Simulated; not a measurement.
# Geometry relaxation of SiC (part 2 of 2)

Continued. System: SiC (12 atoms in the cell). Method: DFT PBE, scalar-relativistic, plane waves, PAW, no spin polarisation; cutoff 420 eV, 12×12×2 k-mesh, Gaussian smearing of 0.02 eV. The structure derives from a Materials Project entry.

Geometry of the input (Å; fractional positions):
```
3.0766  0.0000  0.0000
-1.5383  2.6644  0.0000
0.0000  0.0000  15.0981
Si 0.3333  0.6667  0.8330
Si 0.6667  0.3333  0.3330
Si 0.6667  0.3333  0.6665
Si 0.3333  0.6667  0.1665
Si 0.0000  0.0000  0.4997
Si 0.0000  0.0000  0.9997
C  0.0000  0.0000  0.8744
C  0.0000  0.0000  0.3744
C  0.3333  0.6667  0.7080
C  0.6667  0.3333  0.2080
C  0.6667  0.3333  0.5415
C  0.3333  0.6667  0.0415
```

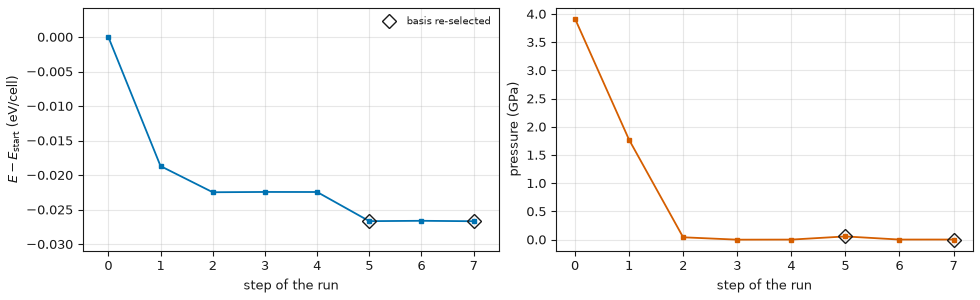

*Progress of the relaxation, step by step (the first geometry is step 0 here and step 1 in the log).*

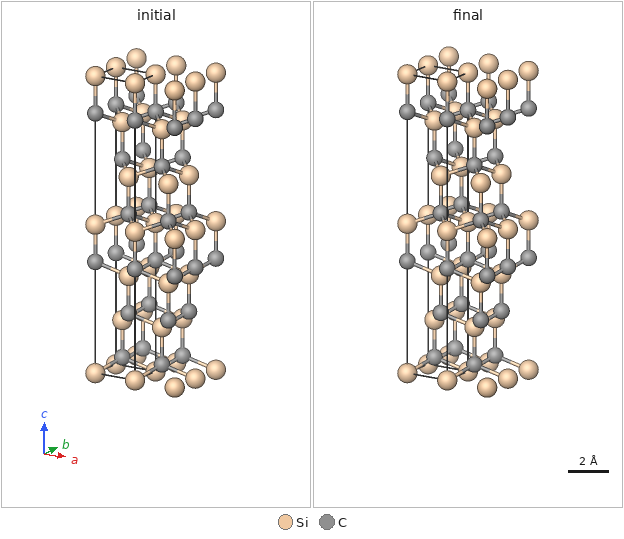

*Before (left) and after (right) the relaxation, at one scale (ball-and-stick view of the cell of the calculation, repeated 2 × 2 × 1, seen slightly off an axis).*

Over 5 geometry steps the energy falls by 26.6 meV per cell of the calculation. The largest force component goes from 0.0088 to under 0.0001 eV/Å. Pressure: 3.92 GPa at the start and 0.00 GPa at the end. 1 further SCF at an unchanged geometry re-selected the plane-wave basis for the new cell. The atoms keep their places relative to the cell (all moves are under 0.005 Å). The volume changes by +1.8 %, with a = b 3.077 → 3.095 Å (+0.6 %), c 15.098 → 15.187 Å (+0.6 %). Among the contacts that change: Si1–C7 1.883 → 1.894 Å, Si1–C9 1.887 → 1.898 Å. The space group stays P6_3mc (No. 186). The energy change given includes the shifts at the re-selections in mid-walk, which come without any move. A last SCF at the same geometry on a re-selected plane-wave basis shifts the energy by −0.1 meV per cell of the calculation. (Atoms are counted from 1 in the order of the input.)

```
basis re-selected at this cell: Δ(F+E_penalty+E_count) = -6.399e-5 eV, ΔP = +0.000 GPa vs the last step (what re-selecting the basis moved, of the pressure what is left beyond the Pulay correction that the steps carried, after the strain that the cell walked since its last selection, with what the two solves' SCF thresholds leave and, on support functions, any second-order correction that the steps lacked; it is no measure of the basis error at this ecutwfc). This SCF's stress stands 1.55e-3 GPa from its target on what of the cell is left free (relax.cell.stress_tol is 5.00e-2 GPa) and its largest allowed force component is 7.09e-5 eV/Å (relax.f_tol is 5.00e-3 eV/Å): within both
SCF converged after 6 iterations
Free energy (F): -5322.969586 eV
Harris-Foulkes:  -5322.969586 eV  (|F-HF|=3.64e-12)
Internal energy: -5322.969586 eV  (E = F + TS)
E sigma→0 (E₀):  -5322.969586 eV
Fermi energy:    10.356643 eV
--- Per-component energies (eV) ---
  E_band       = 165.141915
  E_kinetic    = 809.593038
  E_local      = -633.370430  (includes V_loc(G=0)·N_el)
  E_nonlocal   = 309.949392
  E_hartree    = 194.021660
  E_xc         = -631.496958
  E_vxc        = -654.242355  (∫ρ·V_xc dr)
  E_paw        = -3672.107932  (= ΣΔE_a)
  E_vpaw       = -54.831129  (= ΣTr[D̂ρ^β])
  E_aug_tail   = 0.000071  (compensation charges beyond the density's cutoff)
  E_ewald      = -1699.558426
  E_smearing   = -0.000000  (= −TS)
  E_closure    = -0.000000  (closes the sum)
  Σ components = -5322.969586   (vs F -5322.969586, Δ=0.00e0)
--- Forces (eV/Å), atoms counted from 1 ---
  atom   1  Si    -0.00000000     0.00000000     0.00006676
  atom   2  Si     0.00000000    -0.00000000     0.00006676
  atom   3  Si     0.00000000     0.00000000     0.00006325
  atom   4  Si    -0.00000000    -0.00000000     0.00006325
  atom   5  Si     0.00000000     0.00000000     0.00006114
  atom   6  Si    -0.00000000    -0.00000000     0.00006114
  atom   7  C      0.00000000    -0.00000000    -0.00005834
  atom   8  C      0.00000000     0.00000000    -0.00005834
  atom   9  C      0.00000000    -0.00000000    -0.00007102
  atom  10  C      0.00000000     0.00000000    -0.00007102
  atom  11  C     -0.00000000    -0.00000000    -0.00006230
  atom  12  C      0.00000000     0.00000000    -0.00006230
  max |Σ_I F_I| component: 9.98e-7 eV/Å
--- Stress (GPa, compression-positive) ---
        0.000665      -0.000000       0.000000
       -0.000000       0.000665      -0.000000
        0.000000      -0.000000       0.001554
  P = ⅓ Tr σ = 0.0010 GPa (0.010 kbar)
--- Band table (eV; the first three rows and the last of 38) ---
  k-point 0: bands = ["-6.0000", "-5.4845", "-5.4495", "-3.9745", "-3.9458", "-2.4878", "0.8367", "3.1448", "3.1829", "6.9243", "6.9510", "8.2006", "8.2006", "8.3870", "8.3870", "8.4936", "8.4936", "8.9603", "8.9603", "9.0407", "9.0407", "9.3060", "9.3413", "9.3413", "14.3877", "14.5596", "14.9615", "15.4597", "15.4702", "15.8716", "16.1801", "16.1801", "16.4105", "16.4105", "16.5990", "16.7087"]
  k-point 1: bands = ["-5.8659", "-5.8659", "-4.8185", "-4.8185", "-3.0181", "-3.0181", "1.5843", "1.5843", "5.0292", "5.0292", "8.2594", "8.2594", "8.2594", "8.2594", "8.5772", "8.5772", "8.7065", "8.7065", "8.7065", "8.7065", "9.2460", "9.2460", "9.2460", "9.2460", "14.4549", "14.4549", "15.1947", "15.1947", "15.8261", "15.8261", "16.2740", "16.2740", "16.2740", "16.2740", "16.6012", "16.6012"]
  k-point 2: bands = ["-5.8808", "-5.3670", "-5.3316", "-3.8629", "-3.8340", "-2.3873", "0.9452", "3.2212", "3.2597", "6.8713", "6.9069", "7.5219", "7.7910", "7.8913", "7.9662", "8.2063", "8.2868", "8.5157", "8.5977", "8.8669", "8.8941", "8.9299", "9.2290", "9.2928", "14.7108", "14.9039", "15.1527", "15.6184", "15.6811", "15.8613", "16.0019", "16.1705", "16.4441", "16.4625", "16.5920", "16.6252"]
  k-point 37: bands = ["-1.5266", "-1.5266", "-1.3979", "-1.3979", "-1.3575", "-1.3575", "1.9288", "1.9288", "2.0959", "2.0959", "2.4886", "2.4886", "3.6091", "3.6091", "4.1461", "4.1461", "4.5650", "4.5650", "6.3225", "6.3225", "6.7317", "6.7317", "7.1016", "7.1016", "13.0081", "13.0081", "13.6616", "13.6616", "14.7599", "14.7599", "16.6364", "16.6364", "17.8285", "17.8285", "18.4969", "18.4969"]
--- Relaxed structure (6 steps of the walk, 6 accepted, 2 SCFs on fresh bases) ---
  F+E_penalty+E_count = -5322.96958580 eV   max|allowed force component| = 7.093e-5 eV/Å   (the final SCF, on the basis selected at the relaxed cell)
  cell:  # Å, volume = 125.9830 Å³
    - [3.0950015870234986, 2.9039974982532757e-9, -3.964509479444411e-35]
    - [-1.547500796026685, 2.6803499976635052, -3.5962053235935323e-35]
    - [-1.9455271920106122e-34, -1.2161051254124314e-34, 15.18657096303845]
  atoms:
    - { symbol: Si, position: [0.3333333333333333, 0.6666666666666667, 0.8329927010155002] }
    - { symbol: Si, position: [0.6666666666666665, 0.33333333333333337, 0.3329927010155002] }
    - { symbol: Si, position: [0.6666666666666665, 0.33333333333333337, 0.6665012399330278] }
    - { symbol: Si, position: [0.3333333333333333, 0.6666666666666667, 0.16650123993302782] }
    - { symbol: Si, position: [5.7510352652272855e-34, 2.332630682482775e-33, 0.49972302540124913] }
    - { symbol: Si, position: [-9.949349082709217e-34, -2.1428885905356792e-33, 0.999723025401249] }
    - { symbol: C, position: [-4.703876743832902e-34, 1.326693528480593e-33, 0.8743713552906962] }
    - { symbol: C, position: [6.360968953227419e-34, -1.468246448503587e-33, 0.37437135529069643] }
    - { symbol: C, position: [0.3333333333333333, 0.6666666666666667, 0.7079991939269984] }
    - { symbol: C, position: [0.6666666666666665, 0.33333333333333337, 0.2079991939269983] }
    - { symbol: C, position: [0.6666666666666665, 0.33333333333333337, 0.5415134844325276] }
    - { symbol: C, position: [0.3333333333333333, 0.6666666666666667, 0.04151348443252779] }
```

Trajectory as extended XYZ (Å, eV, eV/Å), 8 frames, from step=1 to step=8
```
12
Lattice="3.0766 0.0000 0.0000 -1.5383 2.6644 0.0000 0.0000 0.0000 15.0981" Properties=species:S:1:pos:R:3:forces:R:3 step=1 energy=-5322.94291 pressure_GPa=3.92
Si    0.0000    1.7763   12.5765    0.0000   0.0000   0.0023
Si    1.5383    0.8881    5.0275    0.0000   0.0000   0.0023
Si    1.5383    0.8881   10.0629    0.0000   0.0000   0.0009
Si    0.0000    1.7763    2.5138    0.0000   0.0000   0.0009
Si    0.0000    0.0000    7.5450    0.0000   0.0000  -0.0088
Si    0.0000    0.0000   15.0940    0.0000   0.0000  -0.0088
C     0.0000    0.0000   13.2013    0.0000   0.0000   0.0063
C     0.0000    0.0000    5.6522    0.0000   0.0000   0.0063
C     0.0000    1.7763   10.6894    0.0000   0.0000   0.0008
C     1.5383    0.8881    3.1404    0.0000   0.0000   0.0008
C     1.5383    0.8881    8.1759    0.0000   0.0000  -0.0014
C     0.0000    1.7763    0.6269    0.0000   0.0000  -0.0014
12
Lattice="3.0865 0.0000 0.0000 -1.5433 2.6730 0.0000 0.0000 0.0000 15.1438" Properties=species:S:1:pos:R:3:forces:R:3 step=2 energy=-5322.96160 pressure_GPa=1.77
Si    0.0000    1.7820   12.6148    0.0000   0.0000  -0.0028
Si    1.5433    0.8910    5.0429    0.0000   0.0000  -0.0028
Si    1.5433    0.8910   10.0934    0.0000   0.0000  -0.0015
Si    0.0000    1.7820    2.5215    0.0000   0.0000  -0.0015
Si    0.0000    0.0000    7.5678    0.0000   0.0000  -0.0052
Si    0.0000    0.0000   15.1397    0.0000   0.0000  -0.0052
C     0.0000    0.0000   13.2411    0.0000   0.0000   0.0058
C     0.0000    0.0000    5.6692    0.0000   0.0000   0.0058
C     0.0000    1.7820   10.7217    0.0000   0.0000   0.0019
C     1.5433    0.8910    3.1498    0.0000   0.0000   0.0019
C     1.5433    0.8910    8.2005    0.0000   0.0000   0.0017
C     0.0000    1.7820    0.6286    0.0000   0.0000   0.0017
12
Lattice="3.0944 0.0000 0.0000 -1.5472 2.6798 0.0000 0.0000 0.0000 15.1861" Properties=species:S:1:pos:R:3:forces:R:3 step=3 energy=-5322.96539 pressure_GPa=0.04
Si    0.0000    1.7865   12.6498    0.0000   0.0000   0.0003
Si    1.5472    0.8933    5.0568    0.0000   0.0000   0.0003
Si    1.5472    0.8933   10.1215    0.0000   0.0000  -0.0003
Si    0.0000    1.7865    2.5285    0.0000   0.0000  -0.0003
Si    0.0000    0.0000    7.5888    0.0000   0.0000  -0.0002
Si    0.0000    0.0000   15.1819    0.0000   0.0000  -0.0002
C     0.0000    0.0000   13.2783    0.0000   0.0000   0.0001
C     0.0000    0.0000    5.6853    0.0000   0.0000   0.0001
C     0.0000    1.7865   10.7518    0.0000   0.0000   0.0004
C     1.5472    0.8933    3.1587    0.0000   0.0000   0.0004
C     1.5472    0.8933    8.2235    0.0000   0.0000  -0.0002
C     0.0000    1.7865    0.6305    0.0000   0.0000  -0.0002
12
Lattice="3.0949 0.0000 0.0000 -1.5475 2.6803 0.0000 0.0000 0.0000 15.1833" Properties=species:S:1:pos:R:3:forces:R:3 step=4 energy=-5322.96535 pressure_GPa=-0.00
Si    0.0000    1.7869   12.6477    0.0000   0.0000  -0.0014
Si    1.5475    0.8934    5.0560    0.0000   0.0000  -0.0014
Si    1.5475    0.8934   10.1198    0.0000   0.0000  -0.0013
Si    0.0000    1.7869    2.5281    0.0000   0.0000  -0.0013
Si    0.0000    0.0000    7.5875    0.0000   0.0000  -0.0018
Si    0.0000    0.0000   15.1792    0.0000   0.0000  -0.0018
C     0.0000    0.0000   13.2757    0.0000   0.0000   0.0014
C     0.0000    0.0000    5.6841    0.0000   0.0000   0.0014
C     0.0000    1.7869   10.7497    0.0000   0.0000   0.0010
C     1.5475    0.8934    3.1580    0.0000   0.0000   0.0010
C     1.5475    0.8934    8.2218    0.0000   0.0000   0.0021
C     0.0000    1.7869    0.6302    0.0000   0.0000   0.0021
12
Lattice="3.0947 0.0000 0.0000 -1.5474 2.6801 0.0000 0.0000 0.0000 15.1853" Properties=species:S:1:pos:R:3:forces:R:3 step=5 energy=-5322.96535 pressure_GPa=0.00
Si    0.0000    1.7867   12.6492    0.0000   0.0000   0.0001
Si    1.5474    0.8934    5.0566    0.0000   0.0000   0.0001
Si    1.5474    0.8934   10.1210    0.0000   0.0000   0.0003
Si    0.0000    1.7867    2.5284    0.0000   0.0000   0.0003
Si    0.0000    0.0000    7.5884    0.0000   0.0000   0.0005
Si    0.0000    0.0000   15.1810    0.0000   0.0000   0.0005
C     0.0000    0.0000   13.2776    0.0000   0.0000  -0.0003
C     0.0000    0.0000    5.6849    0.0000   0.0000  -0.0003
C     0.0000    1.7867   10.7512    0.0000   0.0000  -0.0002
C     1.5474    0.8934    3.1585    0.0000   0.0000  -0.0002
C     1.5474    0.8934    8.2230    0.0000   0.0000  -0.0004
C     0.0000    1.7867    0.6304    0.0000   0.0000  -0.0004
12
Lattice="3.0947 0.0000 0.0000 -1.5474 2.6801 0.0000 0.0000 0.0000 15.1853" Properties=species:S:1:pos:R:3:forces:R:3 step=6 energy=-5322.96957 pressure_GPa=0.06
Si    0.0000    1.7867   12.6492    0.0000   0.0000   0.0001
Si    1.5474    0.8934    5.0566    0.0000   0.0000   0.0001
Si    1.5474    0.8934   10.1210    0.0000   0.0000   0.0003
Si    0.0000    1.7867    2.5284    0.0000   0.0000   0.0003
Si    0.0000    0.0000    7.5884    0.0000   0.0000   0.0005
Si    0.0000    0.0000   15.1810    0.0000   0.0000   0.0005
C     0.0000    0.0000   13.2776    0.0000   0.0000  -0.0003
C     0.0000    0.0000    5.6849    0.0000   0.0000  -0.0003
C     0.0000    1.7867   10.7512    0.0000   0.0000  -0.0002
C     1.5474    0.8934    3.1585    0.0000   0.0000  -0.0002
C     1.5474    0.8934    8.2230    0.0000   0.0000  -0.0004
C     0.0000    1.7867    0.6304    0.0000   0.0000  -0.0004
12
Lattice="3.0950 0.0000 0.0000 -1.5475 2.6803 0.0000 0.0000 0.0000 15.1866" Properties=species:S:1:pos:R:3:forces:R:3 step=7 energy=-5322.96952 pressure_GPa=0.00
Si    0.0000    1.7869   12.6503    0.0000   0.0000   0.0001
Si    1.5475    0.8934    5.0570    0.0000   0.0000   0.0001
Si    1.5475    0.8934   10.1219    0.0000   0.0000   0.0001
Si    0.0000    1.7869    2.5286    0.0000   0.0000   0.0001
Si    0.0000    0.0000    7.5891    0.0000   0.0000   0.0001
Si    0.0000    0.0000   15.1824    0.0000   0.0000   0.0001
C     0.0000    0.0000   13.2787    0.0000   0.0000  -0.0001
C     0.0000    0.0000    5.6854    0.0000   0.0000  -0.0001
C     0.0000    1.7869   10.7521    0.0000   0.0000  -0.0001
C     1.5475    0.8934    3.1588    0.0000   0.0000  -0.0001
C     1.5475    0.8934    8.2237    0.0000   0.0000  -0.0001
C     0.0000    1.7869    0.6304    0.0000   0.0000  -0.0001
12
Lattice="3.0950 0.0000 0.0000 -1.5475 2.6803 0.0000 0.0000 0.0000 15.1866" Properties=species:S:1:pos:R:3:forces:R:3 step=8 energy=-5322.96959 pressure_GPa=0.00
Si    0.0000    1.7869   12.6503    0.0000   0.0000   0.0001
Si    1.5475    0.8934    5.0570    0.0000   0.0000   0.0001
Si    1.5475    0.8934   10.1219    0.0000   0.0000   0.0001
Si    0.0000    1.7869    2.5286    0.0000   0.0000   0.0001
Si    0.0000    0.0000    7.5891    0.0000   0.0000   0.0001
Si    0.0000    0.0000   15.1824    0.0000   0.0000   0.0001
C     0.0000    0.0000   13.2787    0.0000   0.0000  -0.0001
C     0.0000    0.0000    5.6854    0.0000   0.0000  -0.0001
C     0.0000    1.7869   10.7521    0.0000   0.0000  -0.0001
C     1.5475    0.8934    3.1588    0.0000   0.0000  -0.0001
C     1.5475    0.8934    8.2237    0.0000   0.0000  -0.0001
C     0.0000    1.7869    0.6304    0.0000   0.0000  -0.0001
```

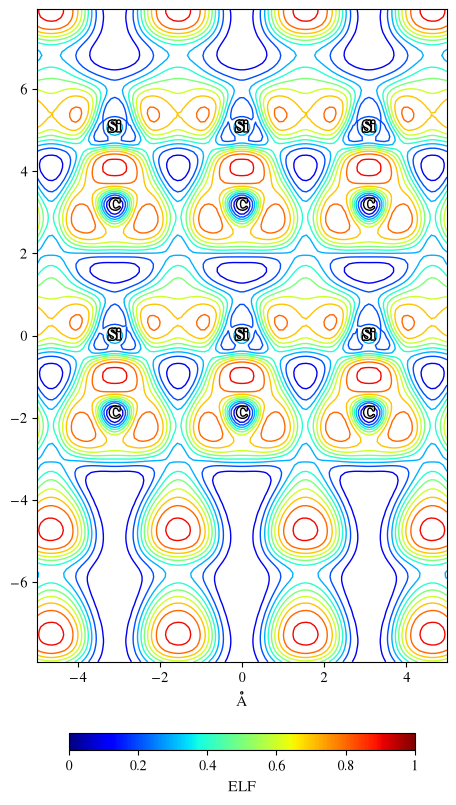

*ELF on the (010) plane of the conventional cell.*

The plane passes through Si and C nuclei. Si–C (1.90 Å): the ELF peaks at about 0.95 between the atoms (localised, shared-pair bonding). The plotted fields are those of the smooth pseudo-waves, so they aren't physical inside the PAW spheres.

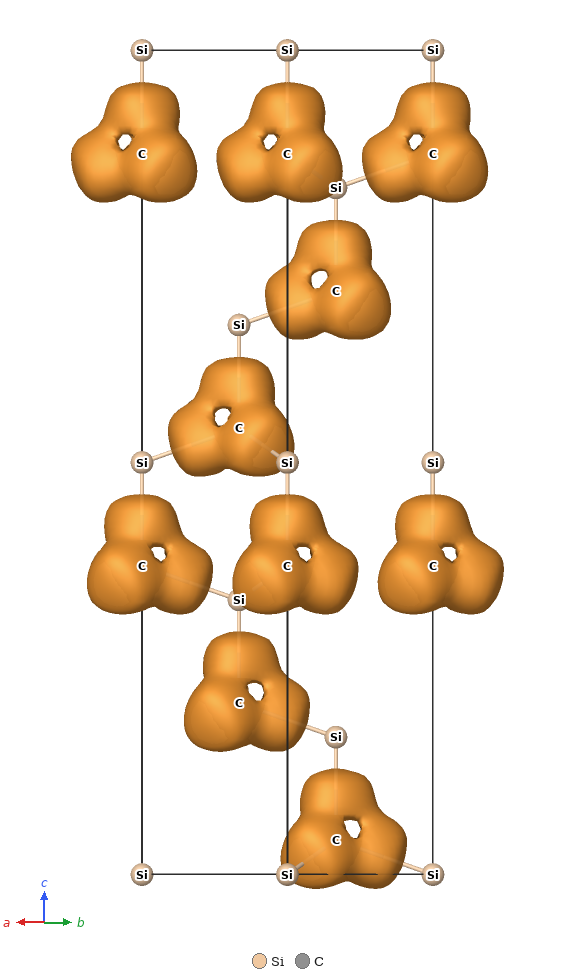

*Isosurface of the electron localisation function at 0.7 (orange), seen along [110]. Only the valence region is drawn (cores and ρ < 0.01 e/Å³ removed). Sticks mark near contacts. The outline is the cell set on symmetry axes.*

Values along some short contacts:

Cost: the PBE cell relaxation behind this (12 atoms in its input) took 48 s (wall time) on 4 threads of Intel Xeon at 2.7 GHz, with a peak memory of 0.53 GiB. Launch command: `dft run input.yaml --threads 4 --pin off --max-ram 8192MiB --backend cpu --events-out ev --progress --plain --runs-dir out`. The host was shared, so the time is rough. The program was a development build.
